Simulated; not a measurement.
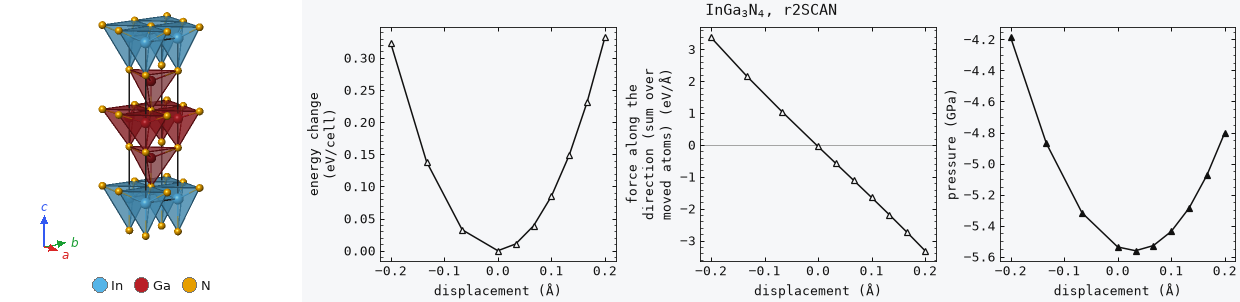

Figure. Energy change, force along the direction (sum over moved atoms) and pressure against displacement for InGa₃N₄, space group P3m1 (No. 156). The cell is drawn beside the plot.

The energy rises on both sides of the starting structure, which is therefore the lowest of these points. The energy change is 0.3225 eV/cell at displacement −0.2000 Å and 0.3318 eV/cell at 0.2000 Å; the lowest computed point is at displacement 0.0000 Å (0.0000 eV/cell). The force along the direction (sum over moved atoms) falls from 3.37 eV/Å at displacement −0.2000 Å to −3.32 eV/Å at 0.2000 Å, and changes sign near −0.003 Å. The pressure goes from −4.188 GPa at displacement −0.2000 Å to −4.802 GPa at 0.2000 Å, not monotonically, with a low of −5.561 GPa at 0.0333 Å. The harmonic force constant k (E = k x²/2 near the start) is 16 eV/Å².

How it was computed, with an electronic-structure code: one atom of a crystal moved along a line, all else fixed, by plane-wave density functional theory with PAW datasets, free energies less that of the undisturbed cell, pressure positive in compression; scalar-relativistic. Level: r2SCAN, no spin polarisation.

wave cutoff 500 eV; k mesh 12×12×4; occupations Gaussian; smearing width 0.05 eV; k shift (0, 0, 0) (mesh steps); start as given; moved atom 7; direction (0, −0.5977, −0.8017) (Cartesian unit vector).

Starting cell:
```yaml
crystal:
  lattice:
    - [3.30561, 0.00000, 0.00000]
    - [-1.65280, 2.86274, 0.00000]
    - [0.00000, 0.00000, 10.82516]
  atoms:
    - { symbol: In, position: [0.00000, 0.00000, 0.99853] }
    - { symbol: Ga, position: [0.66667, 0.33333, 0.25949] }
    - { symbol: Ga, position: [0.66667, 0.33333, 0.73801] }
    - { symbol: Ga, position: [0.00000, 0.00000, 0.49822] }
    - { symbol: N, position: [0.66667, 0.33333, 0.07996] }
    - { symbol: N, position: [0.66667, 0.33333, 0.55597] }
    - { symbol: N, position: [0.00000, 0.00000, 0.31644] }
    - { symbol: N, position: [0.00000, 0.00000, 0.79518] }
```

Caveats: reference crystal is not relaxed.

Time and hardware: 10 of the runs behind this (r2SCAN single point; inputs of 8 atoms) took 26 to 72 s of wall time each (median 28 s), on 2 threads of AMD EPYC 9R45 (Zen 5) or Intel Xeon at 2.5 GHz (Skylake/Cascade Lake). Launch command: `dft run input.yaml --threads 2 --pin off --max-ram 5120MiB --backend cpu --events-out ev --progress --plain --runs-dir out`. The hosts were shared, and the program was a development build.
